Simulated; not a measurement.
Cell and atoms:

```
CELL_PARAMETERS angstrom
3.29286 0.00000 0.00000
-1.64643 2.85170 0.00000
0.00000 0.00000 5.19436
ATOMIC_POSITIONS crystal
Ga 0.33333 0.66667 0.99419
Ga 0.66667 0.33333 0.49419
N 0.33333 0.66667 0.38081
N 0.66667 0.33333 0.88081
```

> Before looking at a picture, describe the arrangement of atoms.

The formula is GaN. The structure has P6_3mc (No. 186) symmetry and a primitive hexagonal lattice. Prototype: wurtzite. Atoms per cell: 4 (2 Ga, 2 N). The polyhedra are GaN4 tetrahedra; they share corners. Ga is linked to four N in a tetrahedral arrangement at 1.99 to 2.01 Å. N is coordinated by four Ga in a tetrahedral arrangement at 1.99 to 2.01 Å. The bonds build a three-dimensional framework.

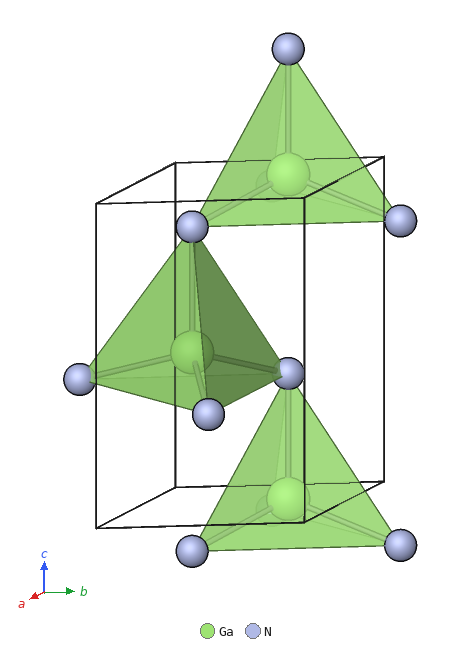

Shown here is a polyhedral view of the crystal, taken slightly off an axis. Lines trace the edges of the conventional unit cell. Some neighbours outside the box are added. Colours: gallium green, nitrogen light blue.

The initial geometry was a structure as deposited in the Crystallography Open Database. The cell was then strained or its atoms displaced on purpose. A calculation with the program used it as input.

At this level of theory the cell isn't at rest (stretched, at -6 GPa), so its distances can differ from those at equilibrium, the more so the softer the solid.

The PBE single point behind this (4 atoms in its input) took 13 s of wall time on one thread (processor not recorded). Command: `dft run input.yaml --threads 1 --pin off --max-ram 1331MiB --backend cpu --events-out ev --progress --plain --runs-dir out`. The program was a development build.
